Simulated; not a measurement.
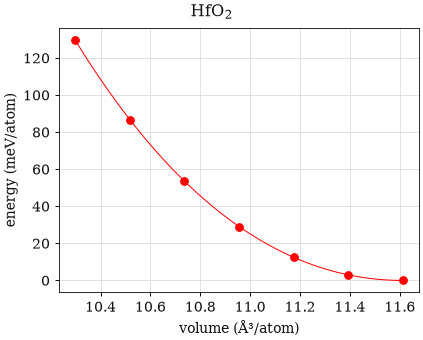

The plot gives the computed energy against volume for HfO₂, space group Pca2_1 (No. 29).

Cell as given: a = 5.219 Å, b = 5.005 Å, c = 5.033 Å, α = 90.00°, β = 90.00°, γ = 90.00°; 12 atoms.

How it was computed, with an electronic-structure code: plane-wave DFT, no spin polarisation; energies at scaled volumes of the given cell, shape and fractions fixed, counted from the fit's minimum, third-order Birch-Murnaghan fit. Level: RPBE.

```tsv
setting	value
k mesh	5×6×5
occupations	Fermi–Dirac
smearing width	0.05 eV
potentials	built-in PAW
wave cutoff	420 eV
density cutoff	1680 eV
```

Give the values behind the plot as a table.

```json
{"volume (Å³/atom)": "10.30", "energy (meV/atom)": "130"}
{"volume (Å³/atom)": "10.52", "energy (meV/atom)": "87"}
{"volume (Å³/atom)": "10.74", "energy (meV/atom)": "54"}
{"volume (Å³/atom)": "10.96", "energy (meV/atom)": "29"}
{"volume (Å³/atom)": "11.17", "energy (meV/atom)": "12"}
{"volume (Å³/atom)": "11.39", "energy (meV/atom)": "3"}
{"volume (Å³/atom)": "11.61", "energy (meV/atom)": "0"}
```

Keep in mind: the fit and the printed pressures may not fully agree, or the minimum may lie near the end of the range; the functional was run on potentials made for another functional; the atomic fractions, and in a volume scan the shape, are frozen while scaling, which makes layered, chain and framework solids too stiff.

Run time: the RPBE equation of state behind this (12 atoms in its input) took 2.7 min on 2 threads of Arm Neoverse V2. The host was shared with other jobs. The program was a development build.
